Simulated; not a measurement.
```
Ge
1.0
     3.99759    0.00000    0.00000
    -1.99879    3.46201    0.00000
     0.00000    0.00000    6.73137
Ge
4
Direct
  0.66667 0.33333 0.06290
  0.33333 0.66667 0.56290
  0.66667 0.33333 0.43710
  0.33333 0.66667 0.93710
```

Space group P6₃/mmc; a structure from a database of computed crystals, not necessarily the ambient phase; changed on purpose from its base cell (zz strain of +2 %, PAW files).

Theory: DFT, PBE, PAW with the program's default frozen-core files, scalar-relativistic.

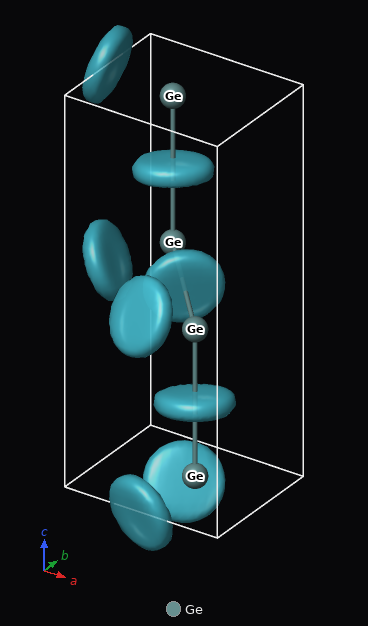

Ge. Isosurface of the ELF at 0.65 (cyan), seen slightly off an axis. Core shells and regions of very low density are left out. Sticks mark near contacts.

In a PAW calculation such maps are meaningful between the atoms, not at the nuclei.

Question: Where are the electrons localised?

Answer: At this value the surface marks out eight regions between bonded Ge–Ge atoms (shared pairs), counted in one cell of 4 atoms. Any copies at cell faces, edges or corners count once. Profiles from the grid: Ge–Ge (2.46 Å): the ELF peaks at about 0.75 between the atoms; a shared electron pair. Ge–Ge (2.52 Å): the ELF peaks at about 0.80 between the atoms, as expected for a covalent bond.

Run time: the run behind this (4 atoms in its input) took 7 s of wall time on one thread of Intel Xeon 6975P-C (Granite Rapids), with a peak memory of 0.52 GiB. Command: `dft run input.yaml --threads 1 --pin off --max-ram 4096MiB --backend cpu --events-out ev --progress --plain --runs-dir out`. The host was shared, and the program was a development build.
